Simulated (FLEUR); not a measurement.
```
CELL_PARAMETERS angstrom
5.82000 0.00000 0.00000
0.00000 0.00000 -5.82000
0.00000 5.82000 0.00000
ATOMIC_POSITIONS crystal
Se 0.75000 0.75000 0.25000
Se 0.25000 0.75000 0.75000
Se 0.25000 0.25000 0.25000
Se 0.75000 0.25000 0.75000
Mn 0.50000 0.50000 0.00000
Mn 0.00000 0.50000 0.50000
Mn 0.00000 0.00000 0.00000
Mn 0.50000 0.00000 0.50000
```

Space group F-43m; spin-polarised.

Level of theory: FLEUR, Kohn-Sham DFT of a periodic cell, PBEsol, all-electron.

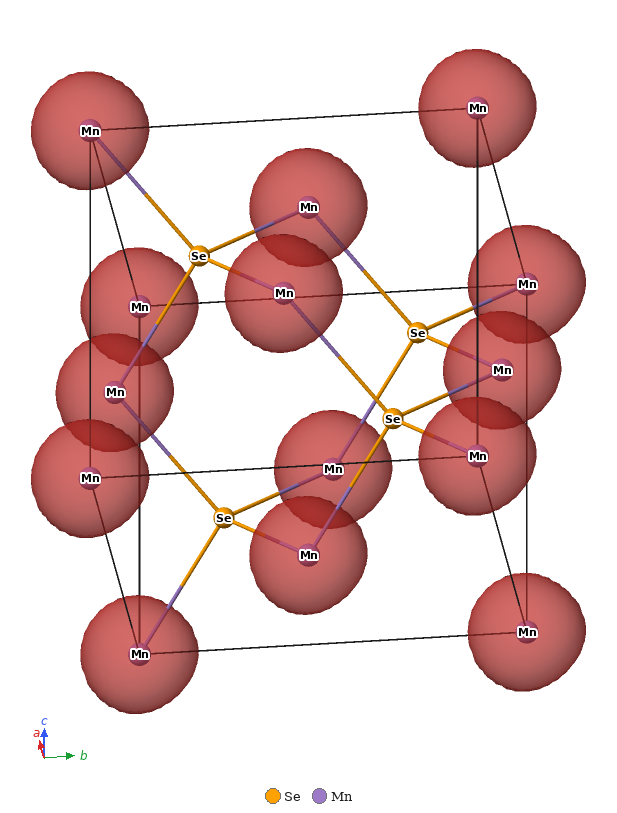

MnSe. Isosurfaces of the magnetisation density (up minus down) at +0.3 (red) and −0.3 e/Å³ (blue), seen at an oblique angle. Sticks mark near contacts.

Q: Describe the spin distribution.

A: The spin density sits on Mn: +4.2 μB (×4) in one cell of 8 atoms, with smaller moments on other sites: Se (up to +0.08 μB): parallel moments, as they must be, since the calculation's own cell holds one magnetic site. The cell of the calculation (2 atoms) carries 4.9 μB of net spin moment.

Timing: the PBEsol single point behind this (2 atoms in its input) took 6.4 min of wall time on one thread of Arm Neoverse V1. Command: `inpgen -f crystal.txt -profile fastHighL; fleur_MPI`. The host was shared with other jobs.
